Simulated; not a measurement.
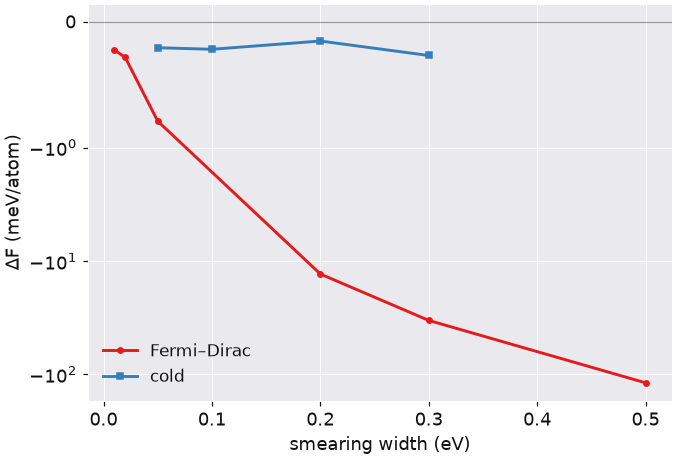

Free energy against smearing width for several smearing schemes.
The run: CaSi$_{2}$ (R-3m, 6 atoms in the cell), by the program, DFT PBEsol, scalar-relativistic, plane waves, PAW; cutoff 420 eV, 12×12×12 k-mesh.
ΔF is counted from the tetrahedron result.

> Which schemes tolerate a large width?

Fermi–Dirac smearing: −120 meV/atom at 0.5 eV. Cold smearing: within 1 meV/atom of zero at 0.3 eV. Plain smearing lowers the free energy by a term of second order in the width; Methfessel–Paxton and cold smearing are built to cancel that term.

Cost: 11 timed runs behind this (PBEsol single point; inputs of 6 atoms) took 33 to 60 s of wall time each (median 34 s), on one thread (processor not recorded). The program was a development build.
